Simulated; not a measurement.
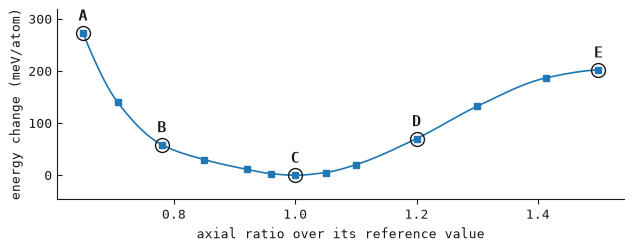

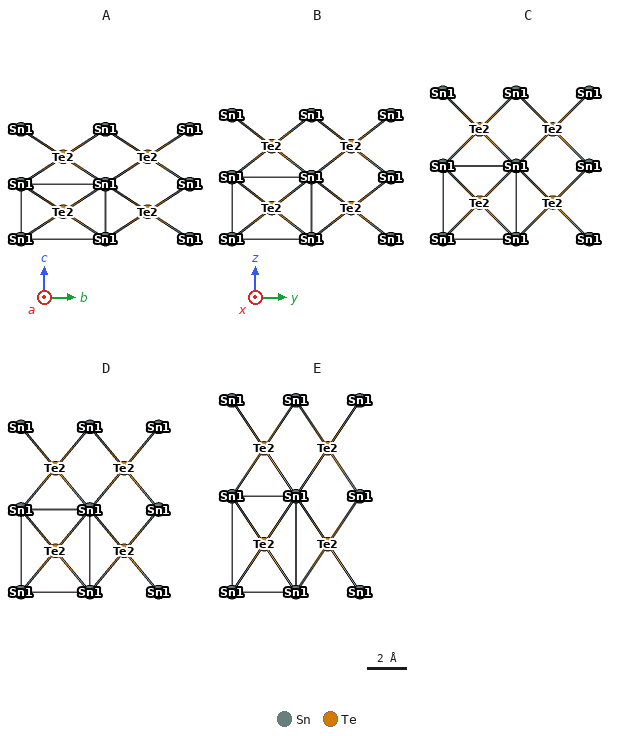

Energy scan for crystalline SnTe (Pm-3m), in which the ratio of the cell's length along z to its lengths across, counted as 1 for the reference, is changed at fixed volume (a tetragonal or Bain path), with the atoms kept at their fractional coordinates. x, y and z are the Cartesian axes of the input. The lettered frames are marked on the plot. The picture is a ball-and-stick view of the cell of the calculation, repeated 2 × 2 × 2 with one cell outlined, seen along the a axis.

The calculation used DFT PBE+D3(BJ), scalar-relativistic, plane waves, PAW. Settings: plane-wave cutoff 420 eV; k-point mesh 18 × 18 × 18; occupations gaussian; smearing width 0.15 eV; no spin polarisation. Energies (free energies at the smearing named) are counted from the relaxed crystal.

Describe the profile.

Answer. Of the computed points the lowest is at the relative ratio 1.00, 0.0 meV/atom. The distortion takes the space group from Pm-3m to P4/mmm. At the relative ratio 1.50 the cell of the drawing goes a 3.826 → 3.342 Å, b 3.826 → 3.342 Å, c 3.826 → 5.013 Å.

The computed points:

| axial ratio over its reference value | energy change (meV/atom) |
| --- | --- |
| 0.650 | 273.2 |
| 0.707 | 140.6 |
| 0.780 | 58.7 |
| 0.850 | 30.1 |
| 0.920 | 11.4 |
| 0.960 | 3.1 |
| 1.000 | 0.0 |
| 1.050 | 5.3 |
| 1.100 | 20.4 |
| 1.200 | 70.3 |
| 1.300 | 132.4 |
| 1.414 | 187.1 |
| 1.500 | 202.3 |

Cost: 13 of the runs behind this (PBE+D3(BJ) single point; inputs of 2 atoms) needed 13 to 48 s of wall time each (median 32 s), on one thread of Arm Neoverse V1. Launch command: `dft run input.yaml --threads 1 --pin off --max-ram 2560MiB --backend cpu --events-out ev --progress --plain --runs-dir out`. The hosts were shared, so the times are rough. The program was a development build.
